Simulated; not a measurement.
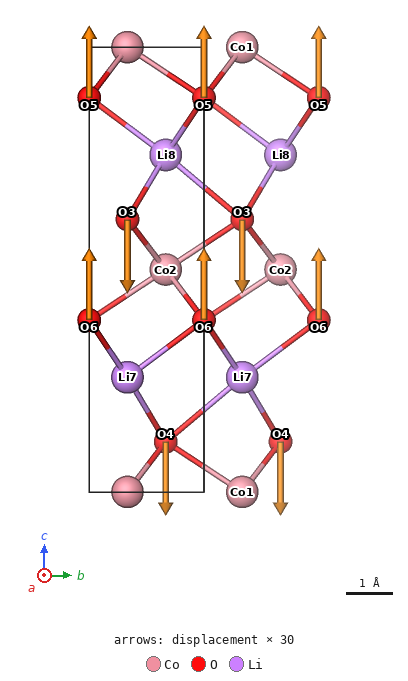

A relaxation of solid LiCoO₂ (set up in P6_3mc). The starting structure is drawn; orange arrows show the displacements (the part carried along by the change of the cell is left out), magnified 30 times.

A ball-and-stick model of the cell of the calculation, repeated 1 × 2 × 1 with one cell outlined, seen along the a axis.

The run lets cell and atoms move.

Level of theory: Kohn-Sham DFT of a periodic cell, PBEsol, built-in PAW.

The input:
```yaml
crystal:
  lattice:
    - [2.9385500215, 0.0, 0.0]
    - [-1.4692750108, 2.5448589689, 0.0]
    - [0.0, 0.0, 9.859925]
  atoms:
    - { symbol: Co, position: [0.6666666667, 0.3333333333, 0.000513], spin: 2.0 }
    - { symbol: Co, position: [0.3333333333, 0.6666666667, 0.500513], spin: 2.0 }
    - { symbol: O, position: [0.6666666667, 0.3333333333, 0.613443] }
    - { symbol: O, position: [0.3333333333, 0.6666666667, 0.113443] }
    - { symbol: O, position: [0.0, 0.0, 0.886767] }
    - { symbol: O, position: [0.0, 0.0, 0.386767] }
    - { symbol: Li, position: [0.6666666667, 0.3333333333, 0.258208] }
    - { symbol: Li, position: [0.3333333333, 0.6666666667, 0.758208] }
hamiltonian:
  xc: pbesol
  pseudopotentials: { kind: paw }
magnetization:
  spin_polarized: true
kpoints:
  mp_grid: { grid: [10, 10, 3] }
scf:
  occupations: { method: fermi_dirac, width: 0.05 }
output:
  forces: true
  stress: true
  eigenvalues: true
  write_density: true
  write_potential: true
  elf: true
  volumetric_format: npy
relax:
  f_tol: 0.01
  max_steps: 40
  cell: { stress_tol: 0.05 }
```

Run as
```bash
dft run input.yaml --threads 4 --pin off --max-ram 11264MiB --backend cpu --events-out ev --progress --plain --runs-dir out
```

Which element moves most?

Oxygen: up to 0.055 Å, against 0.004 Å for lithium.

Describe the change and its energy.

The largest moves relative to the cell, 0.055 Å, are those of O3 and O4. O4 goes along −c. Largest moves by element: O 0.055 Å, Li 0.004 Å, Co 0.002 Å. The drawn cell changes as follows: a = b 2.939 → 2.802 Å (−4.6 %), c 9.860 → 9.385 Å (−4.8 %); the volume changes by −13.4 %. Some distances before and after: Co1–O4 2.029 → 1.906 Å, Co1–Li7 2.541 → 2.424 Å, O5–Li8 2.118 → 2.048 Å, O3–Li8 2.217 → 2.151 Å. Among the angles between lasting bonds that change: Co1–O5–Li8 176.7° → 174.2°. The space group stays P6_3mc (No. 186). The energy falls by 1.158 eV per cell of the calculation in 7 accepted moves (9 points after the start). The largest force component goes from 2 to 0.0015 eV/Å. The pressure goes from −25.48 to −0.02 GPa. The SCF was repeated twice at an unchanged geometry on a basis and grid sized afresh for the cell, which shifted the energy by 25.0 meV per cell of the calculation at most. The program noted that the starting moments weren't kept.

Cost: the PBEsol cell relaxation behind this (8 atoms in its input) took 69 s (wall time) on 4 threads of Arm Neoverse V2, with a peak memory of 0.46 GiB. The host was shared with other jobs. The program was a development build.
